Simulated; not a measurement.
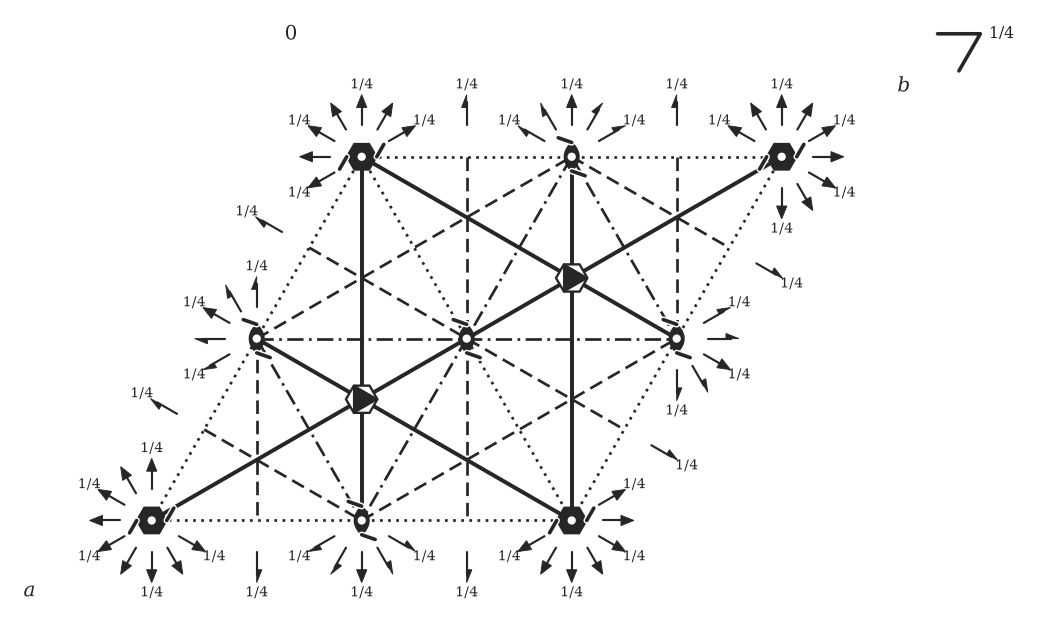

Symmetry elements of a space group, projected down c, computed from the operations of a computed or model structure of composition Al.

Graphical symbols as in the International Tables (origin upper left, heights as fractions; handed screw axes are marked by their printed symbols).

Q: Which space group is it?

A: No. 194, P6_3/mmc; primitive hexagonal, point group 6/mmm, 24 general positions a cell.

Q: List the elements shown.

A: −6 axes along c at (1/3, 2/3), (2/3, 1/3); 6₃ axes along c at (0, 0); 2₁ axes along c at (0, 1/2), (1/2, 0), (1/2, 1/2); inversion centres at (0, 0), (0, 1/2), (1/2, 0), (1/2, 1/2); mirror planes holding c and [1 2 0] or [2 1 0] or [−1 1 0]; in-plane glide planes holding c and [1 2 0] or [2 1 0] or [−1 1 0]; c glide planes normal to a*, at x = 0; n glide planes normal to a*, at x = 1/2; c glide planes normal to b*, at y = 0; n glide planes normal to b*, at y = 1/2; c glide planes holding c and [1 1 0]; diagonal glide planes holding c and [1 1 0]; a mirror plane normal to c at height 1/4; 2 axes along [1 1 0] at height 0; 2 axes along [1 2 0] at height 1/4; 2 axes along [2 1 0] at height 1/4; 2 axes along [−1 1 0] at height 1/4; 2 axes along a at height 0; 2 axes along b at height 0; 2₁ axes along [1 1 0] at height 0; 2₁ axes along [1 2 0] at height 1/4; 2₁ axes along [2 1 0] at height 1/4; 2₁ axes along [−1 1 0] at height 1/4; 2₁ axes along a at height 0; 2₁ axes along b at height 0. Heights repeat every half period; positions are (a, b) fractions, modulo 1.

Q: Write the general positions (in any order).

A: x, y, z; −x, −y, −z; x−y, x, z+1/2; −x+y, −x, −z+1/2; −y, x−y, z; y, −x+y, −z; −x, −y, z+1/2; x, y, −z+1/2; −x+y, −x, z; x−y, x, −z; y, −x+y, z+1/2; −y, x−y, −z+1/2; −y, −x, −z+1/2; y, x, z+1/2; −x, −x+y, −z; x, x−y, z; −x+y, y, −z+1/2; x−y, −y, z+1/2; y, x, −z; −y, −x, z; x, x−y, −z+1/2; −x, −x+y, z+1/2; x−y, −y, −z; −x+y, y, z

A run of the PBE+D3(BJ) cell relaxation behind this (4 atoms in its input) took 39 s of wall time on one thread of Arm Neoverse V2, with a peak memory of 0.42 GiB. Launch command: `dft run input.yaml --threads 1 --pin off --max-ram 2560MiB --backend cpu --events-out ev --progress --plain --runs-dir out`. The host was shared with other jobs. The program was a development build.
